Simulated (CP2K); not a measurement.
## Energy of AlIr along an even scaling of the cell

System: AlIr (2 atoms in the cell).
Method: Kohn-Sham DFT of a periodic cell, r2SCAN, GTH-SCAN with UZH-TZVP basis, no spin polarisation (CP2K 2026.2).

The 6 runs differ only in the geometry, by an even scaling of the cell at fixed fractional positions. The structure derives from a Materials Project entry.

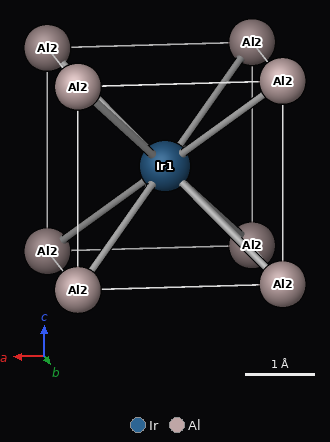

Figure 1. The structure of run 4 (ball-and-stick view of the cell of the calculation, seen at an oblique angle; atoms are numbered from 1 in the order of the input). An atom can appear more than once, as a periodic image.

**Input of run 4**
```
&GLOBAL
  PROJECT alir_eos
  RUN_TYPE ENERGY_FORCE
  PRINT_LEVEL LOW
&END GLOBAL
&FORCE_EVAL
  METHOD QS
  STRESS_TENSOR ANALYTICAL
  &DFT
    BASIS_SET_FILE_NAME BASIS_MOLOPT_UZH
    POTENTIAL_FILE_NAME POTENTIAL_UZH
    WFN_RESTART_FILE_NAME previous-RESTART.kp
    &MGRID
      CUTOFF 675
      REL_CUTOFF 60
      NGRIDS 4
    &END MGRID
    &QS
      METHOD GPW
      EPS_DEFAULT 1.0E-10
    &END QS
    &KPOINTS
      SCHEME MONKHORST-PACK 9 9 9
      GAMMA_CENTERED T
      SYMMETRY T
      SYMMETRY_BACKEND SPGLIB
    &END KPOINTS
    &SCF
      SCF_GUESS RESTART
      EPS_SCF 1.0E-6
      MAX_SCF 100
      ADDED_MOS 13
      CHOLESKY OFF
      EPS_EIGVAL 1.0E-7
      &DIAGONALIZATION ON
        ALGORITHM STANDARD
      &END DIAGONALIZATION
      &MIXING ON
        METHOD BROYDEN_MIXING
        ALPHA 0.4
        BETA 1.5
        NBUFFER 8
      &END MIXING
      &SMEAR ON
        METHOD FERMI_DIRAC
        ELECTRONIC_TEMPERATURE [K] 116.045
      &END SMEAR
    &END SCF
    &XC
      &XC_FUNCTIONAL
        &MGGA_X_R2SCAN
        &END MGGA_X_R2SCAN
        &MGGA_C_R2SCAN
        &END MGGA_C_R2SCAN
      &END XC_FUNCTIONAL
    &END XC
    &PRINT
      &KPOINTS ON
      &END KPOINTS
      &MULLIKEN ON
      &END MULLIKEN
      &MO ON
        ENERGIES T
        OCCUPATION_NUMBERS T
        &EACH
          QS_SCF 0
        &END EACH
        ADD_LAST NUMERIC
      &END MO
    &END PRINT
  &END DFT
  &SUBSYS
    &CELL
      A 3.0143869170 0.0000000000 0.0000000000
      B 0.0000000000 3.0143869170 0.0000000000
      C 0.0000000000 0.0000000000 3.0143869170
      PERIODIC XYZ
    &END CELL
    &COORD
      SCALED
      Ir  0.5000000000 0.5000000000 0.5000000000
      Al  0.0000000000 0.0000000000 0.0000000000
    &END COORD
    &KIND Ir
      BASIS_SET TZVP-MOLOPT-SCAN-GTH-q17
      POTENTIAL GTH-SCAN-q17
    &END KIND
    &KIND Al
      BASIS_SET TZVP-MOLOPT-SCAN-GTH-q3
      POTENTIAL GTH-SCAN-q3
    &END KIND
    &PRINT
      &ATOMIC_COORDINATES ON
      &END ATOMIC_COORDINATES
      &CELL ON
      &END CELL
    &END PRINT
  &END SUBSYS
  &PRINT
    &FORCES ON
    &END FORCES
    &STRESS_TENSOR ON
    &END STRESS_TENSOR
  &END PRINT
&END FORCE_EVAL
```

Command:
```bash
OMP_NUM_THREADS=1 cp2k.psmp -i alir_eos.inp -o alir_eos.out
```

Run 5 differs from it as follows:
```diff
-      A 3.0143869170 0.0000000000 0.0000000000
-      B 0.0000000000 3.0143869170 0.0000000000
-      C 0.0000000000 0.0000000000 3.0143869170
+      A 3.0339614065 0.0000000000 0.0000000000
+      B 0.0000000000 3.0339614065 0.0000000000
+      C 0.0000000000 0.0000000000 3.0339614065
```

**Results, with one run withheld**

| run | volume per atom (Å³) | free energy per atom, from the lowest run given (meV) | pressure (GPa) |
| --- | --- | --- | --- |
| 1 | 12.621 | 21.79 | 12.84 |
| 2 | 12.890 | 5.75 | 6.36 |
| 3 | 13.158 | 0.00 | 0.60 |
| 4 | 13.695 | 15.00 | −9.19 |
| 5 | 13.964 | ? | ? |
| 6 | 14.232 | 59.41 | −17.00 |

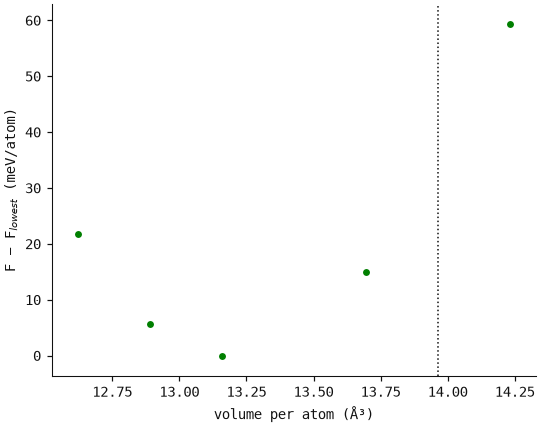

Figure 2. Free energy per atom of the runs given; the dotted line marks run 5.

Estimate the energy of run 5 from the others.

A cubic polynomial in V^(−2/3) (the Birch–Murnaghan form), fitted to the 5 runs given, misses them by under 0.01 meV per atom. With x = V^(−2/3) − 0.17815 Å⁻², it reads F = 0.70965 − 1526.6 x + 7.6155e+05 x² + 1.0696e+06 x³ (meV per atom). At run 5 it gives 33.97 meV per atom, and the run itself gives 33.94. The slope of the fit gives a pressure −dF/dV of −13.33 GPa there, and the run prints −13.32 GPa. The fit has its minimum at 13.188 Å³ per atom, where V d²F/dV² gives 265 GPa: the bulk modulus at this level, since symmetry fixes the shape and the positions.

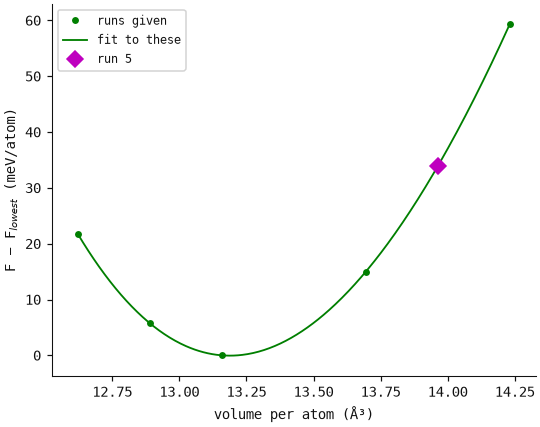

Figure 3. The fit and the withheld run.

**Some lines of the output (run 5)**
```
[...]
  Total energy (extrapolated to T->0):                       -107.10653190081239
 MO| E(Fermi):            0.495966 a.u.         13.495909 eV
 MO| Band gap:            0.060791 a.u.          1.654201 eV
 MO| Band gap:            0.080913 a.u.          2.201755 eV
 MO| Band gap:            0.118033 a.u.          3.211830 eV
 MO| Band gap:            0.084293 a.u.          2.293728 eV
 MO| Band gap:            0.083838 a.u.          2.281341 eV
 MO| Band gap:            0.101802 a.u.          2.770161 eV
 MO| Band gap:            0.117301 a.u.          3.191920 eV
 MO| Band gap:            0.095311 a.u.          2.593536 eV
 MO| Band gap:            0.113017 a.u.          3.075360 eV
 MO| Band gap:            0.099894 a.u.          2.718242 eV
 MO| Band gap:            0.089801 a.u.          2.443598 eV
 MO| Band gap:            0.077696 a.u.          2.114227 eV
```

Notes: Spin–orbit coupling is left out, which matters for Ir.

Cost: 6 timed runs behind this (r2SCAN single point; inputs of 2 atoms) needed 62 s to 2 min of wall time each (median 80 s), on one thread of Intel Xeon Platinum 8488C (Sapphire Rapids). The hosts were shared with other jobs, which can slow a run.
